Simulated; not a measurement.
## Geometry relaxation, with input and output: Mo (part 1 of 2)

System: Mo (slab, 4 atoms in the cell).
Method: DFT PBEsol, scalar-relativistic, plane waves, PAW, no spin polarisation.

The structure derives from an entry of the Crystallography Open Database. The input holds or restrains some coordinates. It belongs to a series of runs on one base structure; here: clean slab, lower half held. Figures and captions count atoms from 1; the log counts them from 0 in places.

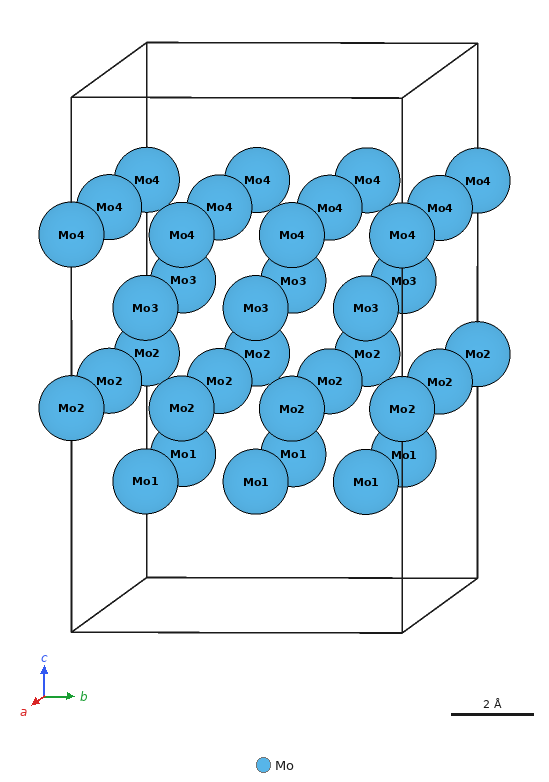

*The input geometry (spheres-only view of the 2 × 3 repeat of the cell, with the vacuum cut short, seen slightly off an axis; atoms are numbered from 1 in the order of the input). An atom can appear more than once, as a periodic image.*

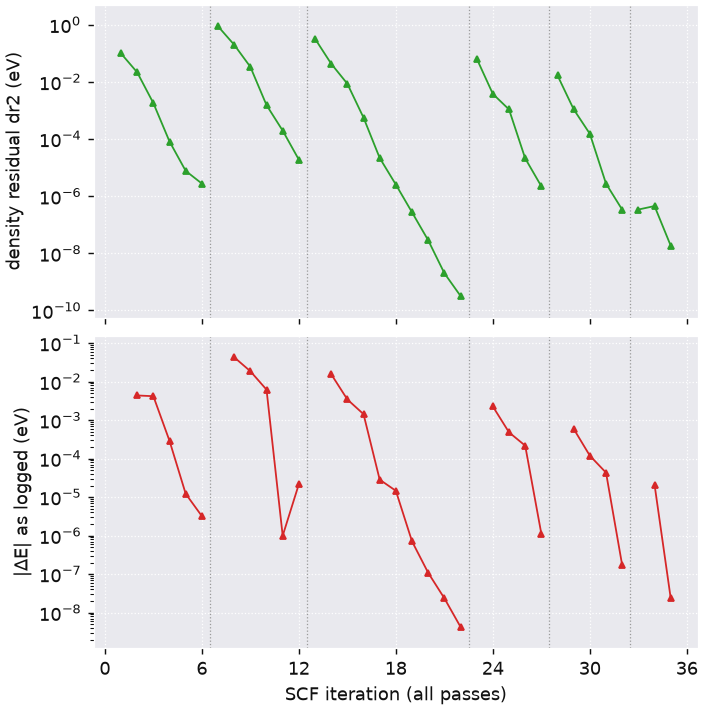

*Convergence of the self-consistent field: density residual dr2 and size of the energy change against the SCF iteration. The dotted lines part the SCF passes of the relaxation: geometry steps, rejected trials and re-solves on a re-selected basis.*

The 6 passes take 3 to 10 iterations each, 35 in all.

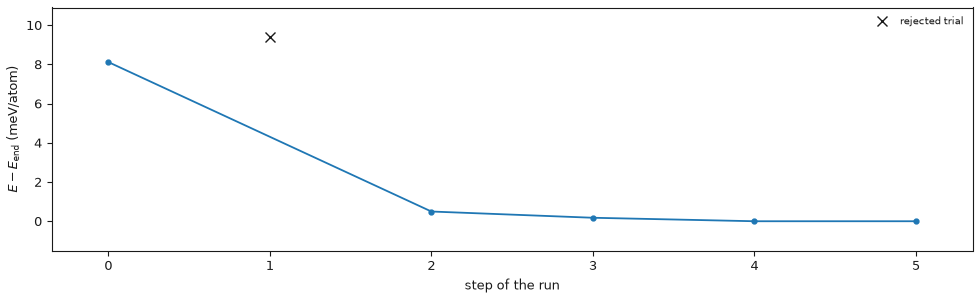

*Progress of the restrained relaxation, step by step (the first geometry is step 0 here and step 1 in the log).*

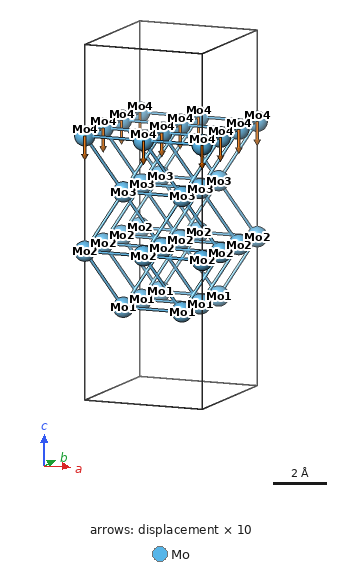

*The starting structure with the displacements as orange arrows, magnified 10 times (ball-and-stick view of the 2 × 3 repeat of the cell, with the vacuum cut short, seen slightly off an axis).*

The atom that moves furthest is Mo4 (0.096 Å). The lattice vectors keep their values. Distances before and after: Mo3–Mo4 2.710 → 2.632 Å. Among the angles that change: Mo3–Mo4–Mo3 70.5° → 73.0°. The energy falls by 8.1 meV per atom in 5 geometry steps. Largest force component left free by the constraints: 0.65 eV/Å at the start, 0.00038 eV/Å at the end. The line search rejected the trial step at point 1 (counted from 0) and went back. (Atoms are counted from 1 in the order of the input.)

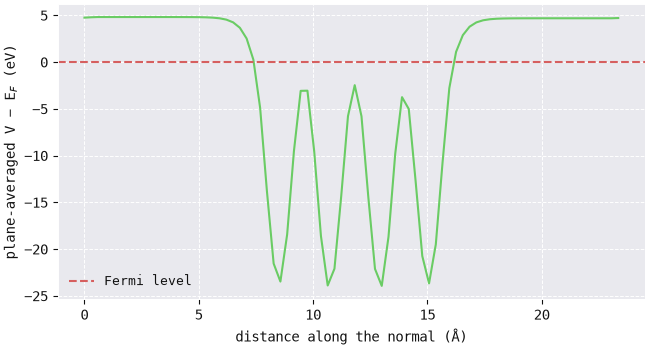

*Plane average of the electrostatic potential energy of an electron across the cell, from the Fermi level.*

The vacuum level lies 4.69 eV above the Fermi level on the upper side and 4.82 eV on the lower.

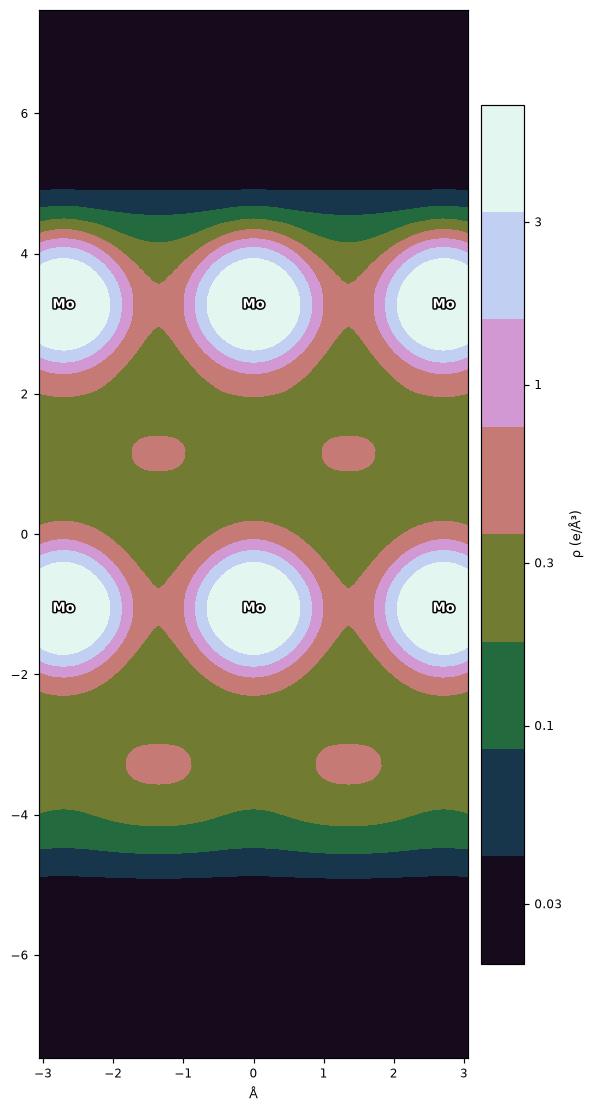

*Valence pseudo-density on the (100) plane of the calculation cell, a cut from vacuum to vacuum.*

Mo–Mo (2.71 Å): ρ is about 0.39 e/Å³ halfway. The density dies away to nearly zero in the vacuum. In a PAW calculation such maps are meaningful between the atoms, not at the nuclei.

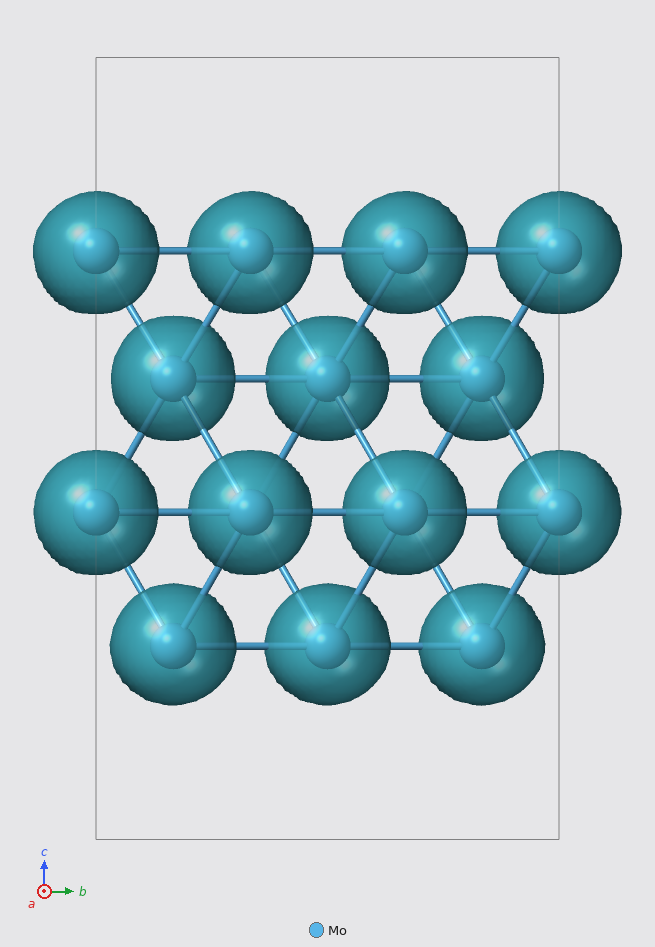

*Isosurface of the valence electron density at 0.6 e/Å³ (cyan), seen along the a axis. Sticks mark near contacts.*

At this value the density breaks into separate islands; it holds about 75 % of the electrons treated as valence (semicore included). It is pinched off along the Mo–Mo (2.63 Å) and Mo–Mo (2.71 Å) contacts. On the grid the lowest density along these lines, outside the cores, is 0.46 e/Å³ (Mo–Mo, 2.63 Å) and 0.4 e/Å³ (Mo–Mo, 2.71 Å).

The input that produced these results follows, with the program's output.

Input:
```yaml
crystal:
  lattice:
    - [2.710059232, 0.0, 0.0]
    - [-0.9033530773, 2.5550683472, 0.0]
    - [0.0, 0.0, 23.6382622912]
  atoms:
    - { symbol: Mo, position: [0.5, 0.5, 0.3595864999] }
    - { symbol: Mo, position: [0.0, 0.0, 0.4531955] }
    - { symbol: Mo, position: [0.5, 0.5, 0.5468045] }
    - { symbol: Mo, position: [0.0, 0.0, 0.6404135001] }
basis:
  ecutwfc: 420
kpoints:
  mp_grid: { grid: [11, 11, 1] }
hamiltonian:
  xc: pbesol
scf:
  occupations: { method: gaussian, width: 0.1 }
output:
  forces: true
  eigenvalues: true
  write_density: true
  write_potential: true
  elf: true
  volumetric_format: npy
relax:
  adjacent_minimum: "off"
  f_tol: 0.03
  max_steps: 70
  constraints: [{ sites: [0, 1] }]
efield:
  axis: 3
  dipole_correction: true
  ramp_width: 0.04
```

Launched with:
```bash
dft run input.yaml --threads 2 --pin off --max-ram 5120MiB --backend cpu --events-out ev --progress --plain --runs-dir out
```

Log:
```
Engine: dft, x86_64-unknown-linux-gnu
Pseudopotentials: kind: paw
Pseudopotential: Mo, paw, valence charge 14, recommended cutoff 420 eV (normal), Mo.paw
Functional definition: PBEsol
  exchange = pbesol_x
  correlation = pbesol_c
Crystal: 4 atoms, lattice volume = 163.680 Å³
Basis set: ecut = 420 eV, 3273 PW (Γ), exchange–correlation on 40×40×320 points (8 copies of the dense FFT grid, shifted against one another)
Bands: 34, of which v1, the nominal top of the filled ones, is band 28 counted from 1 (27 counted from 0)
Symmetry: 4 space group operations
k-points: 36 of 121
Non-local potential: Mo, projectors of the file, l = 0: 3, l = 1: 2, l = 2: 2, l = 3: 1
PAW form: soft (Blöchl's): semilocal exchange-correlation on the pseudo side does not see the compensation charge
PAW frozen core: Mo, regenerated for the run's functional, and the local potential with it (the file was generated under x = pbe(κ = 0.804, μ = 0.2195149727645171), c = pbe(β = 0.06672455060314922))
PAW one-centre angular grid: Mo, 590 points (default); XC on 64 Gauss nodes
Initial density: superposition of atomic densities (neutral atoms: chi_scale 0, normalization atom), corrected by the library's trained network
Initial wavefunctions: pseudopotential atomic-orbital guess
Functional: x = pbesol(κ = 0.804, μ = 0.12345679012345678), c = pbesol(β = 0.046)
SCF iter   1: F=—  HF=-19587.119014 eV  |F-HF|=—  |Δ(HF+E_count)|=         —  Δρ=4.90e-3  dr2=9.82e-2  ethr=1.77e-3  p=0.000 e·Å  D=3.15e-14 V/Å  ΔV_dip=-0.00 eV  dr2_dipole=5.70e-9  V_vac-E_F(+/−)=4.92/4.92 eV  ⟨swp⟩=7.9  Hψ=6144  notcnv=0
efield: sawtooth ramp at fractional position 0.9800 (placed from the atoms, in the widest stretch of the axis that holds none; the zero of the levels goes with the place), width 0.0400; the density the first Hamiltonian is built on has a dipole p = 0.000 e·Å; the dipole correction subtracts the counter field D = 3.15e-14 V/Å, which shifts the + side's vacuum level by -0.00 eV against the − side's; the planar-averaged density in the ramp window peaks in size at 1.9e-5 e/Å³
preconditioner: auto → LDOS  [metal: Δε(μ)=0.012 eV  Ē_g=3.990 eV  σ=0.100 eV  W_gap=0.06  n_scr=16 (ndim 8)  ℏωp=14.2 eV  f_vac=0.548  D(μ)=3.71/eV (n_scr^D=14)  β→1.0]
SCF iter   2: F=—  HF=-19587.114643 eV  |F-HF|=—  |Δ(HF+E_count)|=   4.37e-3  Δρ=2.72e-3  dr2=2.15e-2  ethr=1.75e-4  p=-0.000 e·Å  D=-1.04e-5 V/Å  ΔV_dip=0.00 eV  dr2_dipole=1.08e-8  V_vac-E_F(+/−)=4.83/4.83 eV  ⟨swp⟩=2.8  Hψ=2615  notcnv=0  defer=26
SCF iter   3: F=—  HF=-19587.110464 eV  |F-HF|=—  |Δ(HF+E_count)|=   4.18e-3  Δρ=5.78e-4  dr2=1.80e-3  ethr=3.85e-5  p=-0.000 e·Å  D=-1.73e-6 V/Å  ΔV_dip=0.00 eV  dr2_dipole=2.36e-10  V_vac-E_F(+/−)=4.83/4.83 eV  ⟨swp⟩=2.8  Hψ=2306  notcnv=0  defer=26
SCF iter   4: F=—  HF=-19587.110175 eV  |F-HF|=—  |Δ(HF+E_count)|=   2.89e-4  Δρ=1.47e-4  dr2=8.17e-5  ethr=3.22e-6  p=-0.000 e·Å  D=-1.36e-6 V/Å  ΔV_dip=0.00 eV  dr2_dipole=3.96e-11  V_vac-E_F(+/−)=4.82/4.82 eV  ⟨swp⟩=2.6  Hψ=2026  notcnv=0  defer=25
iter 5 did not close the SCF: its close was put off for the readings that it lacked (scf_convergence_deferred on its scf_iter line)
SCF iter   5: F=-19587.110188 eV  HF=-19587.110187 eV  |F-HF|=6.15e-7  |Δ(HF+E_count)|=   1.22e-5  Δρ=4.19e-5  dr2=7.67e-6  ethr=1.46e-7  p=-0.000 e·Å  D=-5.26e-7 V/Å  ΔV_dip=0.00 eV  dr2_dipole=3.17e-11  V_vac-E_F(+/−)=4.81/4.81 eV  ⟨swp⟩=2.4  Hψ=2070  notcnv=0  defer=22
SCF iter   6: F=-19587.110189 eV  HF=-19587.110190 eV  |F-HF|=1.36e-6  |Δ(HF+E_count)|=   3.21e-6  Δρ=2.12e-5  dr2=2.76e-6  ethr=1.37e-8  p=-0.000 e·Å  D=-1.86e-7 V/Å  ΔV_dip=0.00 eV  dr2_dipole=7.51e-12  V_vac-E_F(+/−)=4.81/4.81 eV  ⟨swp⟩=14.7  Hψ=12278  notcnv=0
SCF 1 converged in 6 iterations: F = -19587.110189 eV  dr2 = 2.76e-6
  greatest PAW one-centre occupation: 0.999 electrons in one spin orbital (limit 2), on the Mo atom at site 0 (counted from 0), in its partial waves of l = 0
relax step   1: F+E_penalty+E_count = -19587.11018907 eV  Δ(F+E_penalty+E_count) = +0.000e0 eV  max|allowed force component| = 6.456e-1 eV/Å  Δτ_max = 0.0000 Å  (6 SCF iters, dr2 threshold 2.25e-5 eV, accepted)
Initial density: handed on by an earlier stage of this run
Initial wavefunctions: those handed on with the density
iter 1 solved again at ethr=1.64e-3 eV; its pass at ethr=3.10e-3 eV (dr2=9.18e-1 eV) is discarded
SCF iter   1: F=—  HF=-19587.172696 eV  |F-HF|=—  |Δ(HF+E_count)|=         —  Δρ=1.30e-2  dr2=8.76e-1  ethr=1.64e-3  p=-0.000 e·Å  D=-4.84e-7 V/Å  ΔV_dip=0.00 eV  dr2_dipole=4.89e-2  V_vac-E_F(+/−)=4.83/4.83 eV  ⟨swp⟩=1.4  Hψ=4931  notcnv=0  defer=25
efield: sawtooth ramp at fractional position 0.9800 (handed on by an earlier solve), width 0.0400; the density the first Hamiltonian is built on has a dipole p = -0.000 e·Å; the dipole correction subtracts the counter field D = -4.84e-7 V/Å, which shifts the + side's vacuum level by +0.00 eV against the − side's; the planar-averaged density in the ramp window peaks in size at 3.2e-6 e/Å³
preconditioner: auto → LDOS  [metal: Δε(μ)=0.018 eV  Ē_g=4.104 eV  σ=0.100 eV  W_gap=0.10  n_scr=16 (ndim 8)  ℏωp=14.2 eV  f_vac=0.555  D(μ)=3.65/eV (n_scr^D=14)  β→1.0]
SCF iter   2: F=—  HF=-19587.129804 eV  |F-HF|=—  |Δ(HF+E_count)|=   4.29e-2  Δρ=5.76e-3  dr2=1.98e-1  ethr=1.56e-3  p=0.008 e·Å  D=8.86e-3 V/Å  ΔV_dip=-0.21 eV  dr2_dipole=3.47e-4  V_vac-E_F(+/−)=4.64/4.85 eV  ⟨swp⟩=2.9  Hψ=2116  notcnv=0  defer=25
SCF iter   3: F=—  HF=-19587.111250 eV  |F-HF|=—  |Δ(HF+E_count)|=   1.86e-2  Δρ=2.39e-3  dr2=3.34e-2  ethr=3.53e-4  p=0.007 e·Å  D=7.67e-3 V/Å  ΔV_dip=-0.18 eV  dr2_dipole=8.23e-6  V_vac-E_F(+/−)=4.67/4.85 eV  ⟨swp⟩=3.3  Hψ=2546  notcnv=0  defer=30
SCF iter   4: F=—  HF=-19587.105062 eV  |F-HF|=—  |Δ(HF+E_count)|=   6.19e-3  Δρ=5.17e-4  dr2=1.53e-3  ethr=5.96e-5  p=0.008 e·Å  D=8.85e-3 V/Å  ΔV_dip=-0.21 eV  dr2_dipole=3.24e-5  V_vac-E_F(+/−)=4.64/4.85 eV  ⟨swp⟩=2.5  Hψ=2001  notcnv=0  defer=31
SCF iter   5: F=—  HF=-19587.105063 eV  |F-HF|=—  |Δ(HF+E_count)|=   9.92e-7  Δρ=1.88e-4  dr2=1.96e-4  ethr=2.73e-6  p=0.009 e·Å  D=9.51e-3 V/Å  ΔV_dip=-0.22 eV  dr2_dipole=1.01e-5  V_vac-E_F(+/−)=4.63/4.85 eV  ⟨swp⟩=2.2  Hψ=1741  notcnv=0  defer=32
SCF iter   6: F=-19587.105072 eV  HF=-19587.105085 eV  |F-HF|=1.26e-5  |Δ(HF+E_count)|=   2.17e-5  Δρ=5.87e-5  dr2=1.89e-5  ethr=4.65e-8  p=0.009 e·Å  D=1.01e-2 V/Å  ΔV_dip=-0.24 eV  dr2_dipole=5.96e-10  V_vac-E_F(+/−)=4.61/4.85 eV  ⟨swp⟩=18.1  Hψ=13784  notcnv=0
SCF 2 converged in 6 iterations: F = -19587.105072 eV  dr2 = 1.89e-5
  greatest PAW one-centre occupation: 0.999 electrons in one spin orbital (limit 2), on the Mo atom at site 3 (counted from 0), in its partial waves of l = 0
relax step   2: F+E_penalty+E_count = -19587.10507222 eV  Δ(F+E_penalty+E_count) = +5.117e-3 eV  max|allowed force component| = 8.273e-1 eV/Å  Δτ_max = 0.1943 Å  (6 SCF iters, dr2 threshold 2.60e-5 eV, rejected (line search))
iter 1 solved again at ethr=5.42e-4 eV; its pass at ethr=3.10e-3 eV (dr2=3.04e-1 eV) is discarded
```
